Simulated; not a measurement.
# A point defect in Zn3InGaO6: what the electrons do

Supercell: a = 6.67 Å, b = 6.67 Å, c = 14.17 Å, α = 83.24°, β = 83.24°, γ = 60.00°.

Level of theory: DFT PBE, scalar-relativistic, plane waves, PAW.

Core electrons are frozen (PAW), so the maps are meaningful between the atoms, not at the nuclei.

### 1. The defect

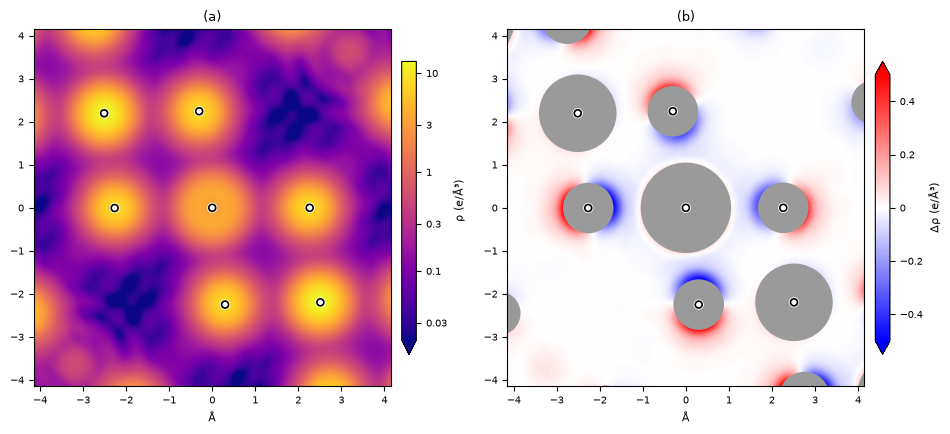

A point defect in Zn3InGaO6, in a 44-site supercell (relaxed): (a) valence pseudo-density and (b) its difference from the perfect crystal, on a plane through the defect site (centre) and two of its neighbours; periodic copies of the defect may show near the edges. Circles mark nuclei; grey discs cover the cores in (b).

Host space group R3m; k mesh 2×2×1, Gaussian smearing of 0.05 eV; spin-polarised. The host cell comes from a database of computed structures, not from a measurement. Periodic copies of the defect are only 6.7 Å apart, so its states may overlap. The defect started at one place with small seeded moments; other sites and spin states weren't tried.

Q: Which defect is it: interstitial Li, Y on an indium site or an oxygen vacancy?

A: Y on an indium site: the site holds an atom whose density differs from that of its host twins. Counted by group, the number of valence electrons is unchanged (the map also holds the semicore shells that the PAW files keep).

### 2. States near the Fermi level

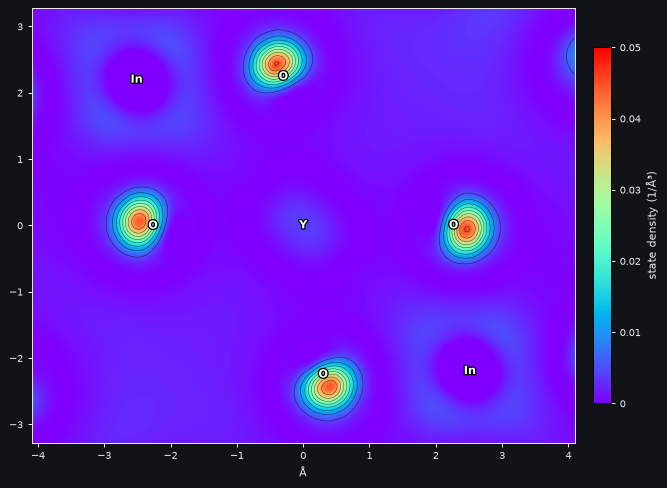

Y on an indium site in Zn3InGaO6 (44-site supercell, relaxed). Density of the Kohn–Sham states between +0.56 and +1.17 eV from the Fermi level (set midway between the highest filled and lowest empty level), scaled to one electron: a map on a plane through the defect site (centre) and two of its neighbours; periodic copies of the defect may show near the edges.

Q: Is this a localised defect state, and where does it sit?

A: The state is spread over much of the cell: about 15 % lies on the seven atoms within 2.3 Å of the site, out of 44.
Shares are sums over atomic cells sized by the Bader volumes.
Projected on a minimal set of atomic orbitals, a measure other than the cells, its character is Zn 4s (40 %), O 2s (30 %) and Ga 4s (15 %).
The window holds 0.5 one-electron states a cell.
The perfect supercell's gap on this k mesh is 0.9 eV (semilocal functionals narrow gaps, and a coarse mesh can miss the band edges).

### 3. Changing the charge

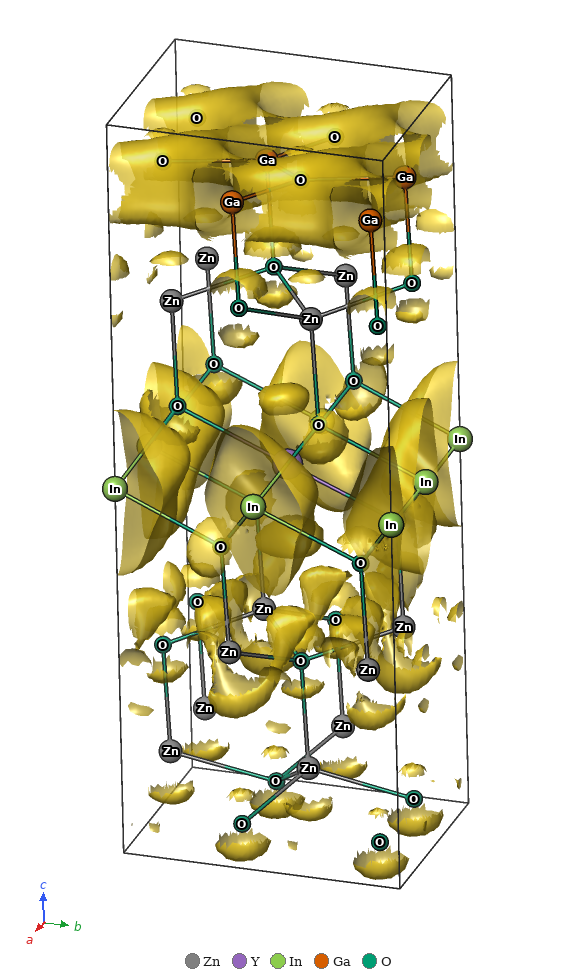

Y on an indium site in Zn3InGaO6 (44-site supercell, charge −1 at the neutral defect's positions). Change of density from the neutral defect, for each electron added, positive where density is gained: yellow surfaces at +0.003, none at −0.003 1/Å³, in the supercell (defect at the centre) seen slightly off an axis (the regions close to the nuclei are left out). Cores are masked to 0.8 Å (Zn), 1.0 Å (Y), 0.9 Å (In), 0.8 Å (Ga) and 0.6 Å (O).

Host space group R3m; k mesh 2×2×1, Gaussian smearing of 0.05 eV; spin-polarised; the charge is compensated by a uniform background, with no correction for the cell's size. The host cell comes from a database of computed structures, not from a measurement. Periodic copies of the defect are only 6.7 Å apart, so its states may overlap. The defect started at one place with small seeded moments; other sites and spin states weren't tried.

Q: Where does the charge come from or go?

A: The map is the change of the whole density, so it holds the host's screening as well as the carrier: under 10 % of it stands above the even share that like atoms far from the site hold, and about 15 % lies on the seven atoms within 2.3 Å of the site, out of 44. Shares are sums over atomic cells sized by the Bader volumes. Neither charge state keeps a moment in this calculation; in the one with an odd electron count both spins share partly filled bands, which isn't shown to be the ground state. The charged cell has no gap at its Fermi level and the moment changes by less than the charge: the charge is exchanged largely with partly filled bands or levels, so in this small cell it isn't a clean charge state of the defect, whatever the isolated defect does.

Run times: 3 min (neutral defect), 12 s (perfect supercell), 3.3 min (state densities) and 3 min (charged defect), on 4 threads of Arm Neoverse V1 (shared host).
